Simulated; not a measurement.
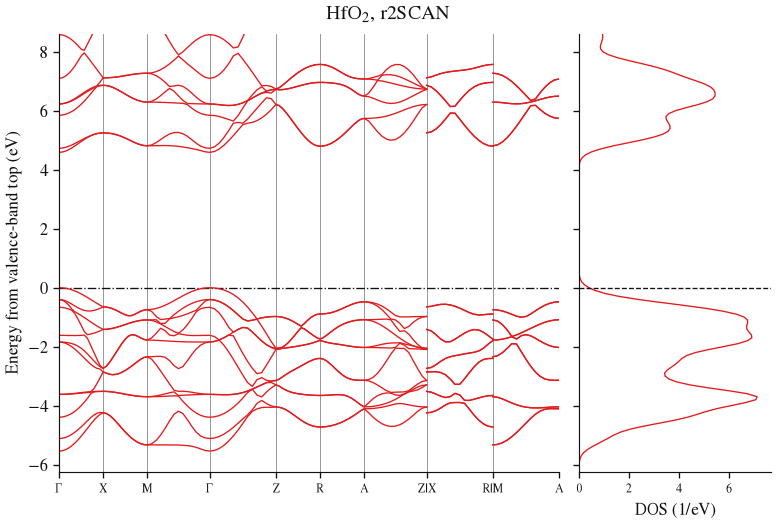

Band structure and density of states. Energies are counted from the top of the valence band. The DOS curve is built from the levels of the k mesh with Gaussians 0.55 eV wide, which also blur the band edges; ripples of that width can come from the mesh.

The input:

```yaml
crystal:
  lattice:
    - [4.81353299, 0.0, 0.0]
    - [0.0, 4.81353299, 0.0]
    - [0.0, 0.0, 3.20541541]
  atoms:
    - { symbol: Hf, position: [0.5, 0.5, 0.5] }
    - { symbol: Hf, position: [0.0, 0.0, 0.0] }
    - { symbol: O, position: [0.80504488, 0.19495512, 0.5] }
    - { symbol: O, position: [0.69495512, 0.69495512, 0.0] }
    - { symbol: O, position: [0.30504488, 0.30504488, 0.0] }
    - { symbol: O, position: [0.19495512, 0.80504488, 0.5] }
hamiltonian:
  xc: r2scan
  pseudopotentials: { kind: paw }
kpoints:
  mp_grid: { grid: [6, 6, 8] }
  band_path:
    path:
      - [[0.0, 0.0, 0.0], [0.0, 0.5, 0.0], [0.5, 0.5, 0.0], [0.0, 0.0, 0.0], [0.0, 0.0, 0.5], [0.0, 0.5, 0.5], [0.5, 0.5, 0.5], [0.0, 0.0, 0.5]]
      - [[0.0, 0.5, 0.0], [0.0, 0.5, 0.5]]
      - [[0.5, 0.5, 0.0], [0.5, 0.5, 0.5]]
    npoints: 14
scf:
  occupations: { method: fermi_dirac, width: 0.05 }
  n_extra_bands: 15
output:
  forces: true
  stress: true
  eigenvalues: true
  fatbands: false
  write_density: true
  write_potential: true
  elf: true
  volumetric_format: npy
```

System: rutile-type HfO$_{2}$, space group P4_2/mnm (No. 136), 6 atoms in the cell.

Method: r2SCAN, built-in PAW, no spin polarisation, no spin-orbit coupling, 6×6×8 k mesh, 500 eV cutoff.

Question: Is there a gap? Give its size, its kind and where the band edges lie.

Answer: The bands leave a gap. The gap along this path is 4.59 eV and direct: both edges lie at Γ.

Question: How many bands meet at the valence-band top?

Answer: The top valence level at Γ is a single band, not degenerate (spin aside).

Question: How much do the top valence band and the lowest conduction band disperse along the path?

Answer: The top valence band spans 1.3 eV and the lowest conduction band 1.6 eV.

Question: What are the direct gaps at Z, Γ and A?

Answer: The direct gaps are 7.19 eV at Z, 4.59 eV at Γ and 6.22 eV at A.

Spin-orbit coupling is left out, which matters for Hf. The PAW data sets were made with another functional. LDA, GGA and most meta-GGA functionals understate gaps. The cell is at 4 GPa in this functional. The usual form of HfO2 is monoclinic.

The r2SCAN band structure behind this (6 atoms in its input) needed 7.7 s of wall time on 2 threads of AMD EPYC 9R45 (Zen 5), with a peak memory of 0.77 GiB. Command: `dft run input.yaml --threads 2 --pin off --max-ram 5632MiB --backend cpu --events-out ev --progress --plain --runs-dir out`. The host was shared with other jobs. The program was a development build.
